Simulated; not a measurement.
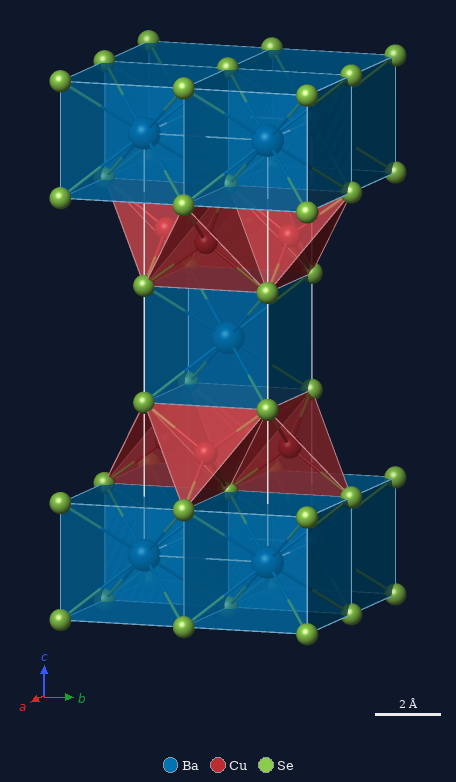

The input geometry (polyhedral view of the cell 2 times as large as that of the calculation, set on its symmetry axes, seen slightly off an axis; polyhedra are completed across the faces of the cell).

## Run report: BaCu2Se2, single-point calculation

- system: BaCu2Se2 (I4/mmm, 5 atoms in the cell)
- method: DFT PBE, scalar-relativistic, plane waves, PAW, no spin polarisation

The structure derives from an entry of the Crystallography Open Database. It belongs to a series of runs on one base structure; here: the database's cell and atoms. Figures and captions count atoms from 1; the log counts them from 0 in places.

What the program printed:
```
basis.fft_grid_basis auto: the FFT boxes are laid along the combinations [[1, 0, 1], [0, 1, 1], [0, 0, 1]] of the cell's own vectors, 4.040, 4.040 and 7.185 Å long. The dense box has 30×30×50 points. Along the cell's own vectors, as sized, it would have 50×50×50, 2.78 times as many. Of the 16 symmetry operations that the crystal satisfies within crystal.symmetry.tolerance (time reversal apart; of a slab, those that keep its plane) the dense box along the cell's own vectors carries 16, and the one as laid loses 12 of those. basis.fft_grid_basis: typed keeps the cell's own vectors: state it where this run's energies or levels are differenced outside the engine with another run's, or held beside a run that keeps those vectors.
Engine: dft, aarch64-unknown-linux-gnu
Pseudopotentials: kind: paw
Pseudopotential: Ba, paw, valence charge 10, recommended cutoff 420 eV (normal), Ba.paw
Pseudopotential: Cu, paw, valence charge 19, recommended cutoff 420 eV (normal), Cu.paw
Pseudopotential: Se, paw, valence charge 16, recommended cutoff 420 eV (normal), Se.paw
Functional definition: PBE
  parameter kappa = 0.804
  parameter beta = 0.06672455060314922
  exchange = pbe_x(kappa = kappa, mu = beta*pi^2/3)
  correlation = pbe_c(beta = beta)
Crystal: 5 atoms, lattice volume = 107.604 Å³
Basis set: ecut = 420 eV, 2099 PW (Γ), FFT grids on a1+a3, a2+a3, a3, exchange–correlation on 60×60×100 points (8 copies of the dense FFT grid, shifted against one another)
Bands: 48, of which v1, the nominal top of the filled ones, is band 40 counted from 1 (39 counted from 0)
Symmetry: 16 space group operations
Space group: I4/mmm (ITA 139), of the structure as read, at distance tolerance 4.8e-5 Å
k-points: 163 of 1728
Non-local potential: Ba, projectors of the file, l = 0: 3, l = 1: 2, l = 2: 2, l = 3: 2
Non-local potential: Cu, projectors of the file, l = 0: 3, l = 1: 2, l = 2: 3, l = 3: 1
Non-local potential: Se, projectors of the file, l = 0: 2, l = 1: 2, l = 2: 3, l = 3: 1
PAW form: soft (Blöchl's): semilocal exchange-correlation on the pseudo side does not see the compensation charge
PAW one-centre angular grid: Ba, 194 points (default); XC on 64 Gauss nodes
PAW one-centre angular grid: Cu, 590 points (default); XC on 64 Gauss nodes
PAW one-centre angular grid: Se, 590 points (default); XC on 64 Gauss nodes
Initial density: superposition of atomic densities (neutral atoms: chi_scale 0, normalization atom), corrected by the library's trained network
Initial wavefunctions: pseudopotential atomic-orbital guess
Functional: x = pbe(κ = 0.804, μ = 0.2195149727645171), c = pbe(β = 0.06672455060314922)
SCF iter   1: F=—  HF=-30142.356896 eV  |F-HF|=—  |Δ(HF+E_count)|=         —  Δρ=1.35e-3  dr2=2.23e-3  ethr=1.77e-3  ⟨swp⟩=7.8  Hψ=36751  notcnv=0  defer=14
preconditioner: auto → Resta (q_TF=auto, 2.597 Å⁻¹)  ε∞=7.7  [insulator: Δε(μ)=0.446 eV  Ē_g=8.993 eV  σ=0.020 eV  W_gap=1.00  n_scr=32 (ndim 8)  ℏωp=23.2 eV  f_vac=0.008  D(μ)=0.00/eV (n_scr^D=0)  ε∞_Penn≈7.7]
SCF iter   2: F=—  HF=-30142.356477 eV  |F-HF|=—  |Δ(HF+E_count)|=   4.19e-4  Δρ=7.33e-4  dr2=6.56e-4  ethr=2.79e-6  ⟨swp⟩=2.9  Hψ=16842  notcnv=0  defer=413
SCF iter   3: F=—  HF=-30142.356744 eV  |F-HF|=—  |Δ(HF+E_count)|=   2.66e-4  Δρ=1.10e-3  dr2=8.35e-4  ethr=8.19e-7  ⟨swp⟩=2.0  Hψ=14488  notcnv=0  defer=413
SCF iter   4: F=—  HF=-30142.356570 eV  |F-HF|=—  |Δ(HF+E_count)|=   1.74e-4  Δρ=2.59e-4  dr2=6.53e-5  ethr=8.19e-7  ⟨swp⟩=2.0  Hψ=13746  notcnv=0  defer=413
SCF iter   5: F=—  HF=-30142.356585 eV  |F-HF|=—  |Δ(HF+E_count)|=   1.46e-5  Δρ=1.04e-4  dr2=1.07e-5  ethr=8.16e-8  ⟨swp⟩=2.0  Hψ=13366  notcnv=0  defer=413
SCF iter   6: F=—  HF=-30142.356588 eV  |F-HF|=—  |Δ(HF+E_count)|=   3.41e-6  Δρ=3.51e-5  dr2=9.67e-7  ethr=1.33e-8  ⟨swp⟩=2.1  Hψ=12054  notcnv=0  defer=413
SCF iter   7: F=—  HF=-30142.356588 eV  |F-HF|=—  |Δ(HF+E_count)|=   9.50e-8  Δρ=1.06e-5  dr2=1.29e-7  ethr=1.21e-9  ⟨swp⟩=2.0  Hψ=13520  notcnv=0  defer=413
SCF iter   8: F=-30142.356588 eV  HF=-30142.356588 eV  |F-HF|=4.67e-8  |Δ(HF+E_count)|=   8.86e-8  Δρ=7.72e-6  dr2=6.47e-8  ethr=1.25e-10  ⟨swp⟩=10.7  Hψ=37922  notcnv=0
SCF 1 converged in 8 iterations: F = -30142.356588 eV  dr2 = 6.47e-8
  greatest PAW one-centre occupation: 1.000 electrons in one spin orbital (limit 2), on the Cu atom at site 2 (counted from 0), in its partial waves of l = 0
```

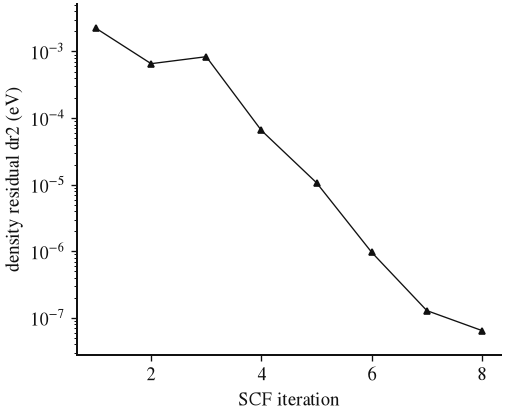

Convergence of the self-consistent field: density residual dr2 against the SCF iteration. The residual falls almost steadily, with no more than small rises.

```
SCF converged after 8 iterations
Free energy (F): -30142.356588 eV
Harris-Foulkes:  -30142.356588 eV  (|F-HF|=4.67e-8)
Internal energy: -30142.356588 eV  (E = F + TS)
E sigma→0 (E₀):  -30142.356588 eV
Fermi energy:    11.664791 eV
--- Per-component energies (eV) ---
  E_band       = -1590.957710
  E_kinetic    = 1009.250883
  E_local      = -17962.281390  (includes V_loc(G=0)·N_el)
  E_nonlocal   = -334.372482
  E_hartree    = 8396.906273
  E_xc         = -555.560163
  E_vxc        = -563.265384  (∫ρ·V_xc dr)
  E_paw        = -12392.025924  (= ΣΔE_a)
  E_vpaw       = -534.136704  (= ΣTr[D̂ρ^β])
  E_aug_tail   = -0.000616  (compensation charges beyond the density's cutoff)
  E_ewald      = -8304.273169
  E_smearing   = -0.000000  (= −TS)
  E_closure    = 0.000000  (closes the sum)
  Σ components = -30142.356588   (vs F -30142.356588, Δ=0.00e0)
--- Forces (eV/Å), atoms counted from 1 ---
  atom   1  Ba     0.00000000     0.00000000     0.00000000
  atom   2  Cu    -0.00000000    -0.00000000     0.00000000
  atom   3  Cu    -0.00000000     0.00000000     0.00000000
  atom   4  Se     0.00000000     0.00000000     0.28552648
  atom   5  Se     0.00000000    -0.00000000    -0.28552648
  max |Σ_I F_I| component: 5.55e-17 eV/Å
--- Stress (GPa, compression-positive) ---
        1.387611       0.000000       0.000000
        0.000000       1.387611       0.000000
        0.000000       0.000000       0.930163
  P = ⅓ Tr σ = 1.2351 GPa (12.351 kbar)
--- Band table (eV; the first three rows and the last of 163) ---
  k-point 0: bands = ["-100.4302", "-100.4284", "-57.8383", "-57.8358", "-57.8347", "-57.8347", "-57.8211", "-57.8211", "-36.2545", "-36.2545", "-36.2545", "-36.2545", "-36.2517", "-36.2512", "-36.2489", "-36.2487", "-36.2471", "-36.2470", "-16.6779", "-2.6123", "-2.4306", "-1.6741", "-1.6741", "-0.7949", "5.5726", "7.6270", "7.6345", "7.6345", "8.0103", "8.0103", "8.5542", "9.2300", "9.3571", "9.7401", "9.8687", "9.8687", "10.1029", "11.4314", "11.4314", "11.4479", "11.8817", "12.4346", "14.3108", "14.6139", "14.7433", "16.1941", "16.1941", "16.3500"]
  k-point 1: bands = ["-100.4302", "-100.4285", "-57.8382", "-57.8359", "-57.8348", "-57.8337", "-57.8221", "-57.8210", "-36.2545", "-36.2545", "-36.2545", "-36.2545", "-36.2517", "-36.2512", "-36.2488", "-36.2487", "-36.2471", "-36.2470", "-16.6709", "-2.5543", "-2.5039", "-1.7146", "-1.5777", "-0.8566", "5.6892", "7.4588", "7.6413", "7.6430", "7.7746", "8.0420", "8.5925", "9.2393", "9.3585", "9.7014", "9.7582", "9.7718", "10.1671", "11.0401", "11.0823", "11.4079", "12.4193", "13.0201", "14.6517", "14.6790", "14.7390", "15.9869", "16.2497", "16.7101"]
  k-point 2: bands = ["-100.4300", "-100.4286", "-57.8380", "-57.8361", "-57.8351", "-57.8310", "-57.8248", "-57.8208", "-36.2546", "-36.2545", "-36.2545", "-36.2545", "-36.2517", "-36.2512", "-36.2487", "-36.2487", "-36.2471", "-36.2470", "-16.6520", "-2.6182", "-2.3909", "-1.8230", "-1.4006", "-1.0175", "5.9092", "7.1413", "7.2294", "7.6636", "7.6768", "8.0949", "8.6852", "9.2326", "9.3454", "9.5540", "9.5899", "9.6044", "10.2196", "10.6917", "10.7024", "11.2588", "13.3169", "13.5624", "14.8407", "14.8963", "15.2716", "15.8984", "16.0609", "16.1678"]
  k-point 162: bands = ["-100.4302", "-100.4284", "-57.8383", "-57.8358", "-57.8347", "-57.8347", "-57.8211", "-57.8211", "-36.2546", "-36.2546", "-36.2544", "-36.2544", "-36.2517", "-36.2512", "-36.2489", "-36.2487", "-36.2471", "-36.2470", "-16.6777", "-2.9654", "-1.8237", "-1.6743", "-1.6743", "-1.0883", "6.5704", "6.7472", "7.5303", "7.5303", "8.1261", "8.1261", "8.5548", "9.2874", "9.5737", "9.7123", "9.7408", "9.9704", "9.9704", "10.1029", "11.3338", "11.3338", "11.9981", "13.2361", "14.5597", "15.3761", "15.5856", "15.7069", "16.3381", "16.5254"]
--- Löwdin populations: 5 sites ---
  site symbol       q [e]
     0     Ba      8.3632
     1     Cu     18.4879
     2     Cu     18.4879
     3     Se     16.9677
     4     Se     16.9677
  spilling = 0.009069 (of n_electrons = 80.000000)
```

File populations.tsv:
```
# site	symbol	l	j	q
# orbitals = lowdin
# n_electrons = 80.000000
# spilling = 0.009069
0	Ba	0_5S	-	1.966172
0	Ba	0_6S	-	0.421420
0	Ba	1_5P	-	5.975593
1	Cu	0_3S	-	1.997279
1	Cu	0_4S	-	0.640788
1	Cu	1_3P	-	5.999337
1	Cu	2_3D	-	9.850509
2	Cu	0_3S	-	1.997279
2	Cu	0_4S	-	0.640788
2	Cu	1_3P	-	5.999337
2	Cu	2_3D	-	9.850509
3	Se	0_4S	-	1.839577
3	Se	1_4P	-	5.128248
3	Se	2_3D	-	9.999896
4	Se	0_4S	-	1.839577
4	Se	1_4P	-	5.128248
4	Se	2_3D	-	9.999896
```

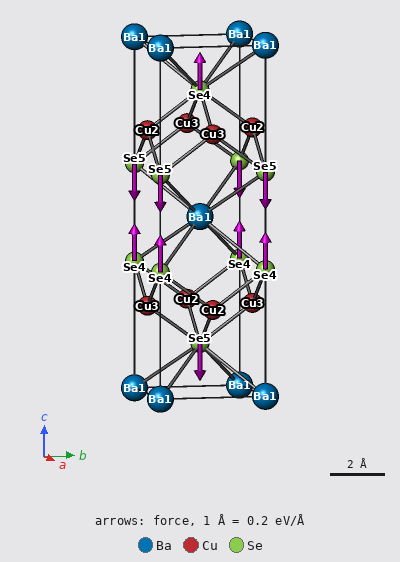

Forces on the atoms as pink arrows (ball-and-stick view of the cell 2 times as large as that of the calculation, set on its symmetry axes, seen slightly off an axis; atoms are numbered from 1 in the order of the input). The largest act on Se4, Se5 (0.29 eV/Å). The geometry is not a stationary point of this energy.

This output came from the following input.

Input:
```yaml
crystal:
  lattice:
    - [-2.02, 2.02, 6.59275]
    - [2.02, -2.02, 6.59275]
    - [2.02, 2.02, -6.59275]
  atoms:
    - { symbol: Ba, position: [0.0, 0.0, 0.0] }
    - { symbol: Cu, position: [0.75, 0.25, 0.5] }
    - { symbol: Cu, position: [0.25, 0.75, 0.5] }
    - { symbol: Se, position: [0.3614, 0.3614, 0.0] }
    - { symbol: Se, position: [0.6386, 0.6386, 0.0] }
basis:
  ecutwfc: 420
kpoints:
  mp_grid: { grid: [12, 12, 12] }
hamiltonian:
  xc: pbe
scf:
  occupations: { method: gaussian, width: 0.02 }
output:
  forces: true
  stress: true
  eigenvalues: true
  populations: true
```

Launch command:
```bash
dft run input.yaml --threads 1 --pin off --max-ram 2560MiB --backend cpu --events-out ev --progress --plain --runs-dir out
```

Summary:

```csv
quantity,value
outcome,converged
space group (tolerance 0.01 Å),I4/mmm (139)
electrons treated,80
free energy,−30142.3566 eV
Fermi energy,11.665 eV
gap on the k-point mesh,0.43 eV
pressure,1.24 GPa
largest force (length of the vector),0.286 eV/Å
hardware,"1 thread of Arm Neoverse V2, 24 GiB of memory available, shared host"
wall time,57 s
peak memory,0.78 GiB
```
